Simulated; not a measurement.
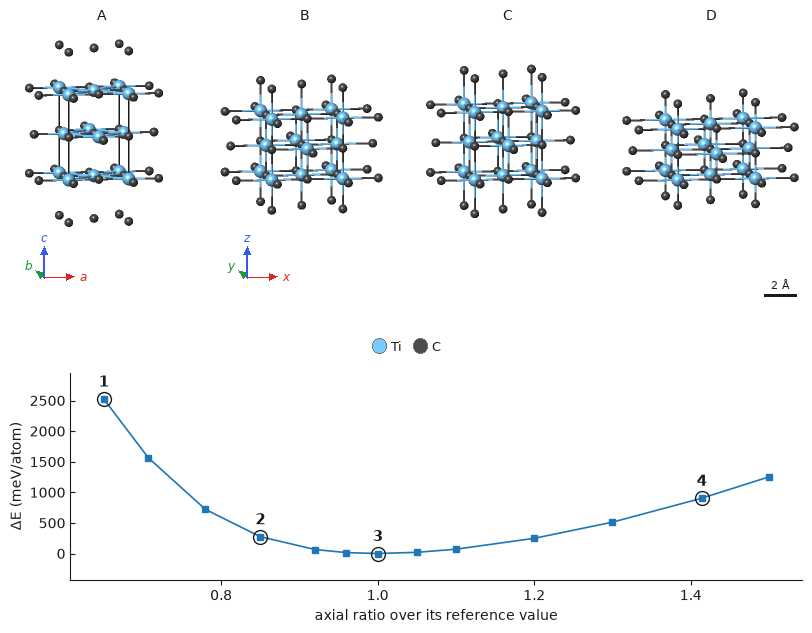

A scan of a crystal of TiC (Fm-3m): the ratio of the cell's length along z to its lengths across, counted as 1 for the reference, is changed at fixed volume (a tetragonal or Bain path), with the atoms kept at their fractional coordinates. x, y and z are the Cartesian axes of the input. The frames are shuffled; the numbered points of the plot belong to them. The picture is a ball-and-stick view of the conventional cell (4 times the calculation's cell), seen along the b axis, with a slight tilt. Lengths and directions refer to the drawn axes.

All numbers below come from DFT r2SCAN, scalar-relativistic, plane waves, PAW. (plane-wave cutoff 500 eV; k-point mesh 20 × 20 × 20; occupations gaussian; smearing width 0.15 eV; no spin polarisation). Energies (free energies at the smearing named) are counted from the cell as listed in its source, which wasn't relaxed.

> Which frame belongs to which numbered point?

Point 1 is frame D (the relative ratio 0.65, 2525 meV/atom); 2 is frame B (the relative ratio 0.85, 275 meV/atom); 3 is frame C (the relative ratio 1.00, 0 meV/atom); 4 is frame A (the relative ratio 1.414, 903 meV/atom). Of the computed points the lowest is at the relative ratio 1.00, 0 meV/atom. At the ends of the scan the energy is 2525 meV/atom (0.65) and 1252 meV/atom (1.50). The distortion takes the space group from Fm-3m to I4/mmm. At the relative ratio 1.50 the cell of the drawing goes a 4.328 → 3.781 Å, b 4.328 → 3.781 Å, c 4.328 → 5.671 Å.

Timing: 13 of the runs behind this (r2SCAN single point; inputs of 2 atoms) took 11 to 34 s of wall time each (median 27 s), on one thread of Intel Xeon Platinum 8259CL (Skylake/Cascade Lake). Launch command: `dft run input.yaml --threads 1 --pin off --max-ram 2560MiB --backend cpu --events-out ev --progress --plain --runs-dir out`. The hosts were shared with other jobs. The program was a development build.
